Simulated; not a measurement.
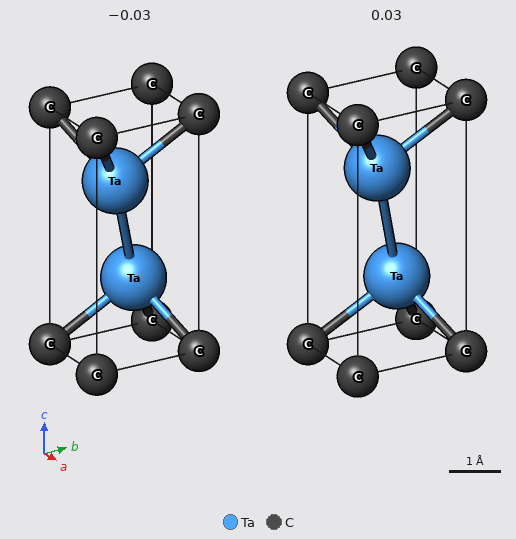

Solid Ta$_{2}$C (set up in P-3m1), under equal strain along all axes (cell held, atoms relaxed), with energies (extrapolated to zero smearing) counted from the relaxed crystal, which is the row at zero. The picture shows the first and the last member. A ball-and-stick model of the cell of the calculation, seen slightly off an axis.

Computed with an electronic-structure code: DFT PBEsol, scalar-relativistic, plane waves, PAW. Settings: plane-wave cutoff 420 eV; k-point mesh 18 × 18 × 10; occupations gaussian; smearing width 0.1 eV; no spin polarisation; atoms relaxed in a fixed cell; force threshold 0.008 eV/Å.

```
strain  energy (meV/atom)  a (Å)  c (Å)
 −0.03             102.98  3.002  4.773
 −0.02              44.18  3.033  4.823
 −0.01              10.63  3.064  4.872
   0.0               0.00  3.095  4.921
  0.01              10.09  3.126  4.970
  0.02                  ?      ?      ?
  0.03              84.64  3.188  5.069
```

Q: Estimate the missing row from the others, and compare with the calculation.

A: A parabola through three neighbouring rows (0.0, 0.01, 0.03) gives, with Lagrange weights, (−0.3333)(0.00) + (1.0000)(10.09) + (0.3333)(84.64) = 38.30 meV/atom. The calculation gives 38.91 meV/atom (a = 3.157 Å, c = 5.020 Å). The estimate is 0.61 meV/atom too low. From the first member to the last: Ta–Ta 2.892 → 3.156 Å, Ta–Ta 3.002 → 3.188 Å, C–Ta 2.125 → 2.227 Å.

The whole series:

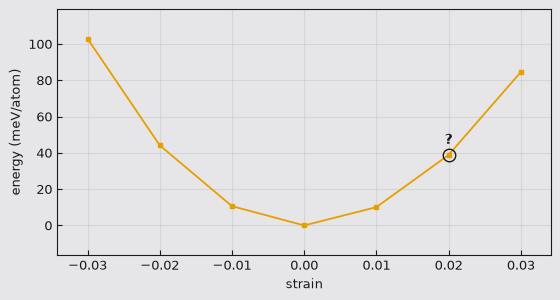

Whether another phase lies lower wasn't checked.

Wall time of the runs with 3 atoms in the input, where recorded: PBEsol single point, 12 s on one thread of Arm Neoverse V1; PBEsol relaxation (6 runs), 16 to 20 s each on one thread of Intel Xeon 6975P-C (Granite Rapids). Launch command: `dft run input.yaml --threads 1 --pin off --max-ram 2560MiB --backend cpu --events-out ev --progress --plain --runs-dir out`. The times give a sense of scale, and aren't a controlled comparison. The hosts were shared, so the times are rough. The program was a development build.
